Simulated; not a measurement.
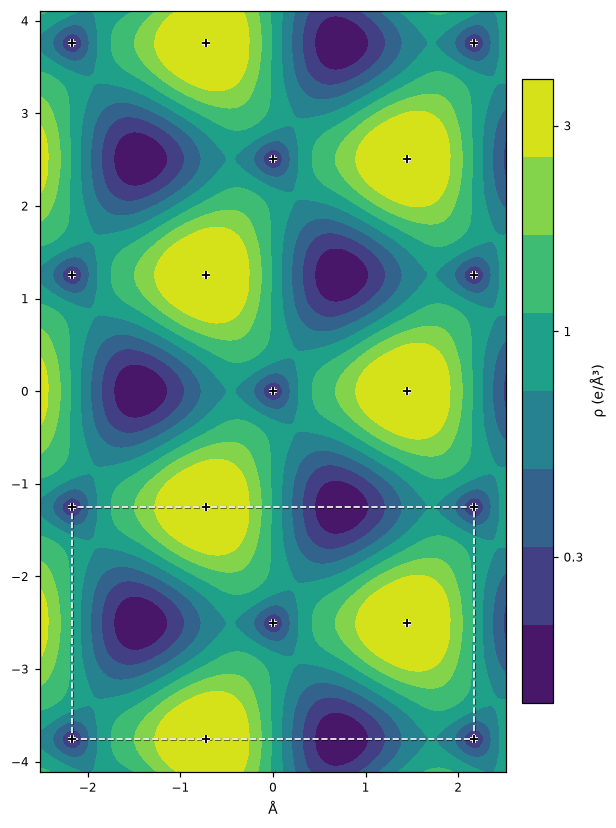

The valence charge density (pseudo) on a plane through atoms (crosses mark nuclei in the plane).

Computed with an electronic-structure code, DFT PBE+D3(BJ), scalar-relativistic, plane waves, PAW.

Candidates:
A. Li, a = 4.18 Å, b = 4.18 Å, c = 4.18 Å, α = 90.00°, β = 90.00°, γ = 90.00°. Space group Fm-3m; computed without spin polarisation.
B. Hg, a = 4.54 Å, b = 4.54 Å, c = 4.54 Å, α = 90.00°, β = 90.00°, γ = 90.00°. Space group Fm-3m; a structure from a database of computed crystals, not necessarily the ambient phase; changed on purpose from its base cell (volume × 0.94).
C. BN, a = 4.34 Å, b = 2.51 Å, c = 3.61 Å, α = 90.00°, β = 114.07°, γ = 90.00°. Space group Cm; a cell that goes back to a database of computed crystals (as listed there, or changed since), not necessarily the ambient phase.

Question: Which system is this?

Answer: Candidate C: BN on the (001) plane of the conventional cell, which holds B and N. B–N (1.45 Å): ρ is about 1.8 e/Å³ halfway.

Wall time of the runs: PBE+D3(BJ) cell relaxation, 3.5 s; PBE+D3(BJ) single point (2 runs), 3.1 to 55 s each. They ran on one thread of Arm Neoverse V1. The times give a sense of scale, and aren't a controlled comparison. The hosts were shared, so the times are rough. The program was a development build.
